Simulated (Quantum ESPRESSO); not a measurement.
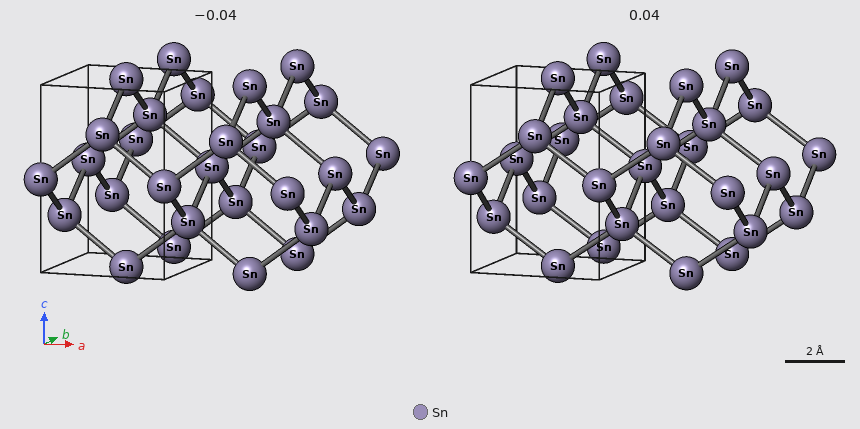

Crystalline Sn (set up in Imma), held at several strains, with the atoms relaxed (per unit of the tabulated number the cell is strained by 0.5 along a, −0.5 along b). The picture shows the first and the last member. A ball-and-stick model of the conventional cell (2 times the calculation's cell), repeated 2 × 2 × 1 with one cell outlined, seen slightly off an axis. Lengths and directions refer to the drawn axes.

Computed with Quantum ESPRESSO 7.5: PBEsol, GBRV 1.5 PBEsol. Set-up: plane-wave cutoff 925.2 eV; k-point mesh 7 × 7 × 7; occupations fermi-dirac; smearing width 0.05 eV; no spin polarisation.

```csv
strain,energy (meV/atom)
−0.04,3.87
−0.02,?
−0.01,0.25
0,0.00
0.01,0.25
0.02,0.99
0.04,3.87
```

### One row is withheld. What does the calculation give there?

A parabola through three neighbouring rows (−0.04, −0.01, 0) gives, with Lagrange weights, (0.1667)(3.87) + (1.3333)(0.25) + (−0.5000)(0.00) = 0.98 meV/atom. The calculation gives 0.99 meV/atom. The estimate is 0.01 meV/atom too low. From the first member to the last: Sn–Sn 2.809 → 2.793 Å, Sn–Sn 2.793 → 2.809 Å.

The whole series:

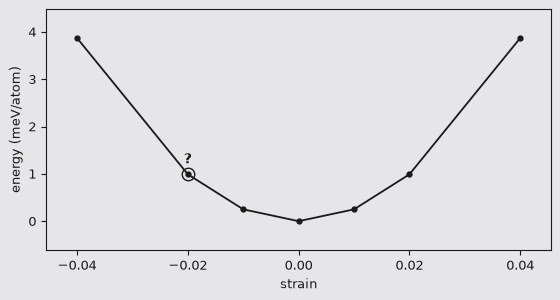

Whether another phase lies lower wasn't checked.

Timing: 7 timed runs behind this (PBEsol relaxation; inputs of 2 atoms) took 28 s to 3.1 min of wall time each (median 2.7 min), on 2 MPI ranks of Intel Xeon Platinum 8488C (Sapphire Rapids). Launch command: `OMP_NUM_THREADS=1 mpirun -n 2 pw.x -nk 2 -in pw.in > pw.out`. The hosts were shared, so the times are rough.
